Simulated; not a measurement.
A series of calculations on TiC

Part 1: Relaxation

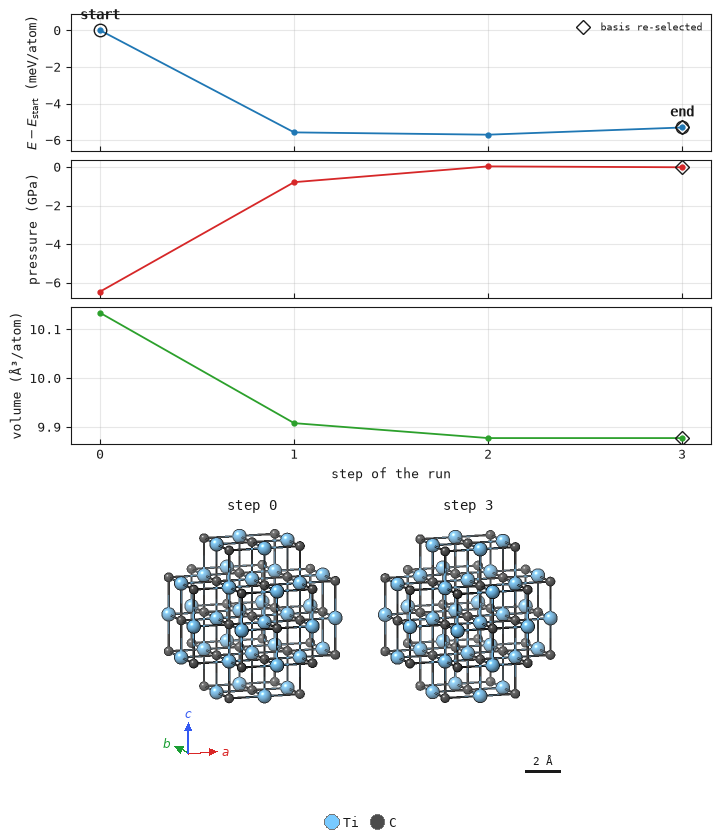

First and last geometry of a relaxation of a crystal of TiC (set up in Fm-3m), with the history of the run. Style: ball-and-stick. Shown: the conventional cell (4 times the calculation's cell), slightly off an axis. Lengths and directions refer to the drawn axes.

The calculation used DFT PBE+D3(BJ), scalar-relativistic, plane waves, PAW. Set-up: plane-wave cutoff 420 eV; k-point mesh 16 × 16 × 16; occupations gaussian; smearing width 0.1 eV; no spin polarisation; cell and atoms relaxed; force threshold 0.005 eV/Å; at most 80 steps.

### What do the curves and the structures tell?

It converged. No atom moves by more than 0.005 Å relative to the cell. The volume changes by −2.5 %, with a = b = c 4.328 → 4.291 Å (−0.9 %). Among the contacts that change: Ti–Ti 3.060 → 3.034 Å, C–Ti 2.164 → 2.146 Å. The space group stays Fm-3m (No. 225). The energy falls by 5.3 meV per atom in 2 accepted moves (3 points after the start). All forces vanish by symmetry, so only the cell relaxes. The pressure goes from −6.47 to −0.02 GPa. At 1 point the geometry stayed and the basis and grid were re-selected for the new cell (energy shift of 0.4 meV per atom at most each time). The run took 20 s on 4 threads of Intel(R) Xeon(R) Processor @ 2.50GHz (Skylake/Cascade Lake), with other jobs on the host, peak memory 0.39 GiB.

| step | E − E(0), meV/atom | pressure, GPa | volume, Å³/atom | note |
| --- | --- | --- | --- | --- |
| 0 | 0.00 | -6.47 | 10.134 |  |
| 1 | -5.58 | -0.79 | 9.908 |  |
| 2 | -5.70 | 0.03 | 9.877 |  |
| 3 | -5.31 | -0.02 | 9.877 | same geometry, new basis |

Part 2: Relaxation

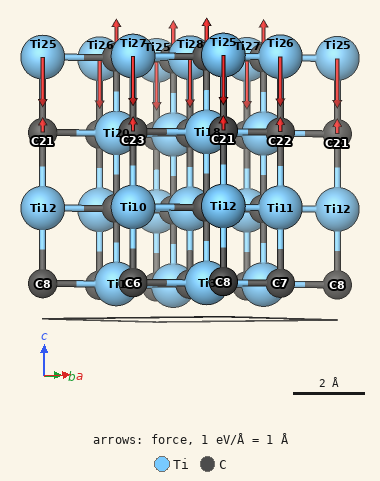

Starting geometry of a slab of composition TiC (cut from the Fm-3m phase) with the computed forces as red arrows. Style: ball-and-stick. Shown: the cell of the calculation, outlined in the plane, without the vacuum, from a free direction.

Case: clean slab, lower planes held. The slab is the (1 0 0) face of TiC. 16 atoms are held fixed.

Level of theory: DFT PBE+D3(BJ), scalar-relativistic, plane waves, PAW.

The input:
```yaml
crystal:
  lattice:
    - [6.0686302234, 0.0, 0.0]
    - [0.0, 6.0686302234, 0.0]
    - [0.0, 0.0, 22.4367543752]
  atoms:
    - { symbol: Ti, position: [0.25, 0.25, 0.3565578098] }
    - { symbol: Ti, position: [0.25, 0.75, 0.3565578098] }
    - { symbol: Ti, position: [0.75, 0.25, 0.3565578098] }
    - { symbol: Ti, position: [0.75, 0.75, 0.3565578098] }
    - { symbol: C, position: [0.5, 0.5, 0.3565578098] }
    - { symbol: C, position: [0.5, 0.0, 0.3565578098] }
    - { symbol: C, position: [0.0, 0.5, 0.3565578098] }
    - { symbol: C, position: [0.0, 0.0, 0.3565578098] }
    - { symbol: Ti, position: [0.5, 0.5, 0.4521859366] }
    - { symbol: Ti, position: [0.5, 0.0, 0.4521859366] }
    - { symbol: Ti, position: [0.0, 0.5, 0.4521859366] }
    - { symbol: Ti, position: [0.0, 0.0, 0.4521859366] }
    - { symbol: C, position: [0.75, 0.75, 0.4521859366] }
    - { symbol: C, position: [0.75, 0.25, 0.4521859366] }
    - { symbol: C, position: [0.25, 0.75, 0.4521859366] }
    - { symbol: C, position: [0.25, 0.25, 0.4521859366] }
    - { symbol: Ti, position: [0.75, 0.75, 0.5478140634] }
    - { symbol: Ti, position: [0.75, 0.25, 0.5478140634] }
    - { symbol: Ti, position: [0.25, 0.75, 0.5478140634] }
    - { symbol: Ti, position: [0.25, 0.25, 0.5478140634] }
    - { symbol: C, position: [0.0, 0.0, 0.5478140634] }
    - { symbol: C, position: [0.0, 0.5, 0.5478140634] }
    - { symbol: C, position: [0.5, 0.0, 0.5478140634] }
    - { symbol: C, position: [0.5, 0.5, 0.5478140634] }
    - { symbol: Ti, position: [0.0, 0.0, 0.6434421902] }
    - { symbol: Ti, position: [0.0, 0.5, 0.6434421902] }
    - { symbol: Ti, position: [0.5, 0.0, 0.6434421902] }
    - { symbol: Ti, position: [0.5, 0.5, 0.6434421902] }
    - { symbol: C, position: [0.25, 0.25, 0.6434421902] }
    - { symbol: C, position: [0.25, 0.75, 0.6434421902] }
    - { symbol: C, position: [0.75, 0.25, 0.6434421902] }
    - { symbol: C, position: [0.75, 0.75, 0.6434421902] }
basis:
  ecutwfc: 420
kpoints:
  mp_grid: { grid: [3, 3, 1] }
hamiltonian:
  xc: pbe
  dispersion: d3bj
scf:
  occupations: { method: gaussian, width: 0.1 }
output:
  forces: true
  eigenvalues: true
  write_density: true
  write_potential: true
  elf: true
  volumetric_format: npy
relax:
  adjacent_minimum: "off"
  f_tol: 0.03
  max_steps: 70
  constraints: [{ sites: [0, 1, 2, 3, 4, 5, 6, 7, 8, 9, 10, 11, 12, 13, 14, 15] }]
efield:
  axis: 3
  dipole_correction: true
  ramp_width: 0.04
```

Launched with:
```bash
dft run input.yaml --threads 4 --pin off --max-ram 10240MiB --backend cpu --events-out ev --progress --plain --runs-dir out
```

Is this structure relaxed? If not, where do the atoms go?

Answer. It isn't relaxed: the largest force vector, on Ti atoms, is 1.43 eV/Å. The atoms end up moving mostly along the starting forces (cosine between the two patterns 0.96). The largest moves, 0.072 Å, are those of Ti25, Ti26, Ti27 and Ti28. Ti25 goes along the normal (−c). Largest moves by element: Ti 0.072 Å, C 0.054 Å. The cell doesn't change. Among the contacts that change: Ti17–C32 2.146 → 2.221 Å, C21–Ti25 2.146 → 2.078 Å, Ti17–Ti25 3.034 → 2.999 Å, C13–Ti17 2.146 → 2.124 Å. Among the angles between lasting bonds that change: C29–Ti27–C32 180.0° → 173.3°, Ti25–C30–Ti28 180.0° → 173.3°, C23–Ti27–C29 90.0° → 93.4°. After 3 accepted moves (4 points after the start) the energy has fallen by 0.346 eV per cell of the calculation. The largest force component left free by the constraints goes from 1.4 to 0.014 eV/Å. 1 step only repeated the SCF at the same geometry. Cost: 4.6 min on 4 threads of Intel(R) Xeon(R) Processor @ 2.50GHz (Skylake/Cascade Lake), on a shared host, peak memory 1.9 GiB.

Part 3: Scan

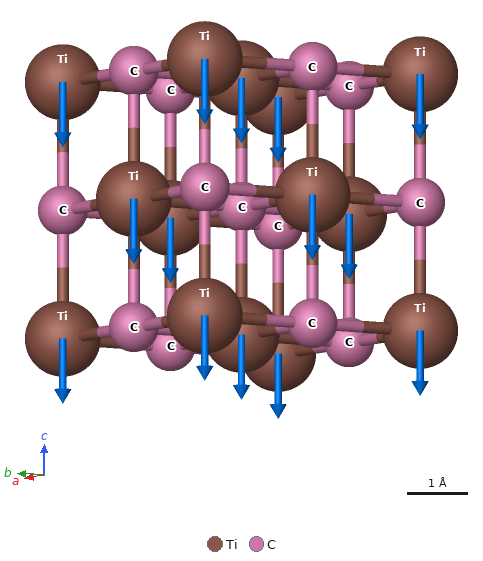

Solid TiC (Fm-3m): the whole Ti sublattice is shifted rigidly, towards the nearest copy of atom 2 (C) at 2.164 Å, all else fixed. The picture shows the reference cell. The blue arrows give the direction of positive displacement. A ball-and-stick model of the conventional cell (4 times the calculation's cell), seen from a free direction. Lengths and directions refer to the drawn axes.

Computed with DFT r2SCAN, scalar-relativistic, plane waves, PAW. (plane-wave cutoff 500 eV; k-point mesh 18 × 18 × 18; occupations gaussian; smearing width 0.15 eV; no spin polarisation). Energies (free energies at the smearing named) are counted from the cell as listed in its source, which wasn't relaxed.

Input
```yaml
crystal:
  lattice:
    - [0.0, 2.164, 2.164]
    - [2.164, 0.0, 2.164]
    - [2.164, 2.164, 0.0]
  atoms:
    - { symbol: Ti, position: [0.0, 0.0, 0.0] }
    - { symbol: C, position: [0.5, 0.5, 0.5] }
basis:
  ecutwfc: 500
kpoints:
  mp_grid: { grid: [18, 18, 18] }
hamiltonian:
  xc: r2scan
scf:
  occupations: { method: gaussian, width: 0.15 }
output:
  forces: true
  stress: true
  eigenvalues: true
  write_density: true
  write_potential: true
  elf: true
  volumetric_format: npy
```

Command:
```bash
dft run input.yaml --threads 1 --pin off --max-ram 2560MiB --backend cpu --events-out ev --progress --plain --runs-dir out
```

**Predict the energy profile (the displacement: −0.3000, −0.2250, −0.1500, −0.0750, 0.0000, 0.0375, 0.0750, 0.1125, 0.1500, 0.1875, 0.2250, 0.2625, 0.3000 Å).**

| displacement (Å) | energy change (meV/cell) |
| --- | --- |
| −0.3000 | 444 |
| −0.2250 | 233 |
| −0.1500 | 100 |
| −0.0750 | 26 |
| 0.0000 | 0 |
| 0.0375 | 6 |
| 0.0750 | 26 |
| 0.1125 | 57 |
| 0.1500 | 100 |
| 0.1875 | 158 |
| 0.2250 | 233 |
| 0.2625 | 328 |
| 0.3000 | 444 |

Points that are alike by symmetry were computed once.

The lowest computed point lies at the displacement 0.00 Å (0 meV/cell). A fit over the points gives a curvature at zero of about 9.1 eV/Å² per cell. The well is symmetric. At the highest point the shortest interatomic distance is 1.86 Å, against 2.16 Å in the reference. The distortion takes the space group from Fm-3m to I4mm.

The computed profile (hollow markers are points alike by symmetry):

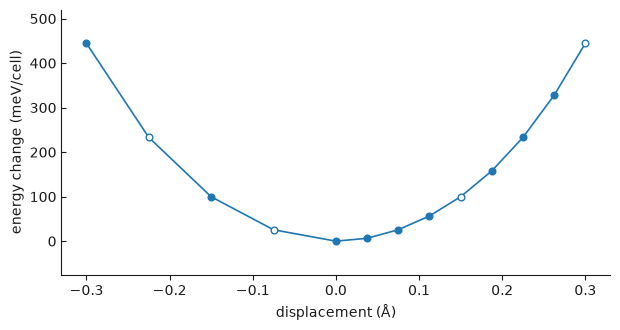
